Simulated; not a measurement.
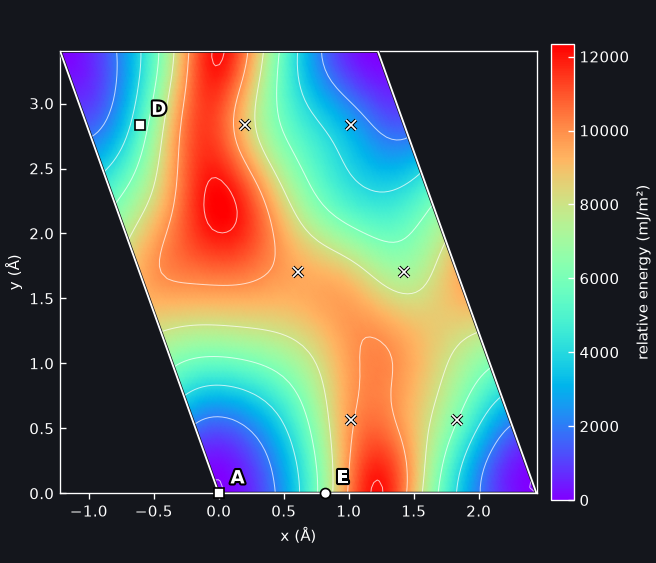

C (C2/m, No. 12; 10 atoms in the cell). The crystal above one (1 -1 0) plane is slid rigidly over the crystal below it (one fault a cell, nothing relaxed). Places are given modulo a cell vector. The map is drawn in real space over the plane of the slide. Grid: 6 × 6 points. At 6 points there is no value. Energies are in mJ/m², from the lowest grid point. Level of theory: DFT LDA, scalar-relativistic, plane waves, PAW. Settings: cutoff 420 eV, k-mesh 11×8×3 in the order of the run's cell vectors, gaussian smearing 0.05 eV, no spin polarisation.

In the figure: a smooth colour map with a few white contour lines, crosses at grid points without a value, the outline of one cell of the plane, lettered points. Between grid points the surface is interpolated.

Question: Is D the lowest point of the computed grid?

Answer: No. D lies 4974 mJ/m² above the lowest grid point, which is at (0/6, 0/6) of the cell vectors.

Question: What kind of point is each of A, D, E: minimum, saddle, maximum or slope?

Answer: A: minimum; D: on a slope; E: on a slope. (In these two coordinates alone; a stationary point may lie a little off the grid point.)

Question: Rank the lettered points by energy, lowest first.

Answer: A (0 mJ/m²), D (4974 mJ/m²), E (6912 mJ/m²).
